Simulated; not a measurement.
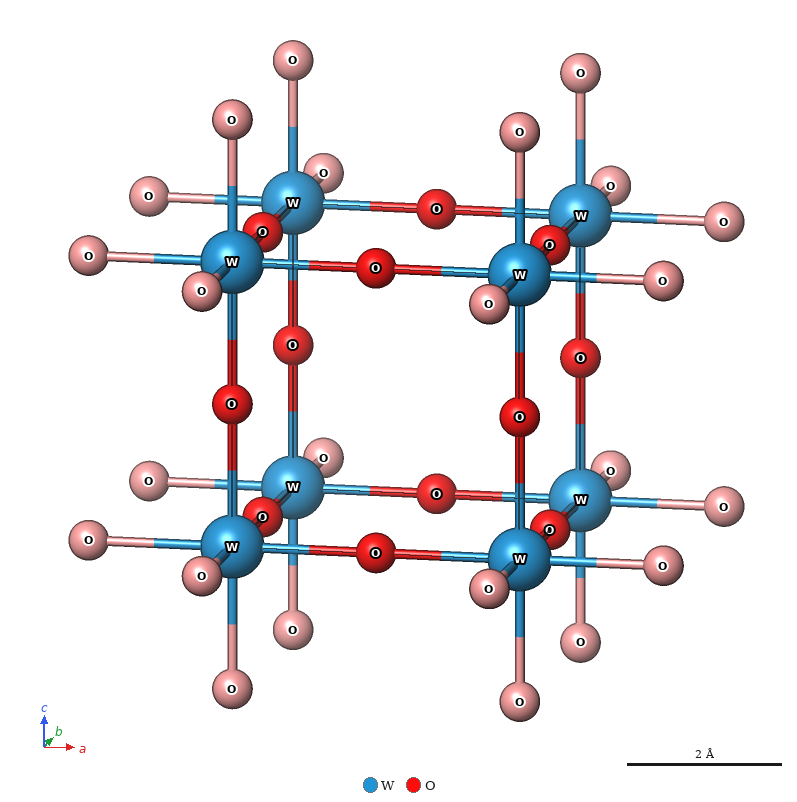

The crystal in a ball-and-stick representation, seen slightly off an axis. Atoms at the boundary of the unit cell (the box) are drawn once for each face, edge or corner they touch. Periodic images bonded to atoms of the box are shown as well, in fainter colours.

WO₃, a = 3.833 Å, b = 3.796 Å, c = 3.796 Å, α = 90.00°, β = 90.00°, γ = 90.00°. Strictly the space group is P4/mmm (No. 123, within 0.01 Å). It is a distorted form of a primitive cubic structure, space group Pm-3m (No. 221) within 0.25 Å: ReO₃ type. The cell started as a structure listed in the Materials Project. The cell was then strained or its atoms displaced on purpose. It went into a calculation with the program.

This one geometry was computed with an electronic-structure code (DFT, plane waves, PAW) at three levels of theory: r2SCAN, PBE and HSE06. It was relaxed with r2SCAN and then strained.

Question: Which level gives the highest pressure at this volume, and what does that say about its equilibrium volume?

Answer: Highest: PBE (3.3 GPa), which points to the largest equilibrium volume. Lowest, with the smallest volume: HSE06 (-5.2 GPa). Levels within 0.5 GPa of each other can't be told apart.

Question: How does the band gap change with the level of theory?

Answer: PBE: a gap of 0.62 eV, indirect; r2SCAN: a gap of 0.90 eV, indirect; HSE06: a gap of 1.63 eV, indirect.

Question: Collect the results in a table.

Answer:
| level | cutoff (eV) | k-mesh of the run's cell | gap (eV) | pressure (GPa) |
| --- | --- | --- | --- | --- |
| r2SCAN | 500 | 6×6×6 | 0.90 | -2.4 |
| PBE | 420 | 6×6×6 | 0.62 | 3.3 |
| HSE06 | 420 | 4×4×4 | 1.63 | -5.2 |

Gaps are taken on the k-mesh or band path of each run.

Wall-clock times with 4 atoms in the input: PBE single point, 1.6 s; r2SCAN single point, 4.1 s; HSE06 single point, 26 s. They ran on 4 threads of Arm Neoverse N1. Launch command: `dft run input.yaml --threads 4 --pin off --max-ram 3686MiB --backend cpu --events-out ev --progress --plain --runs-dir out`. Each time covers all that its run computed. The hosts were shared with other jobs. The program was a development build.
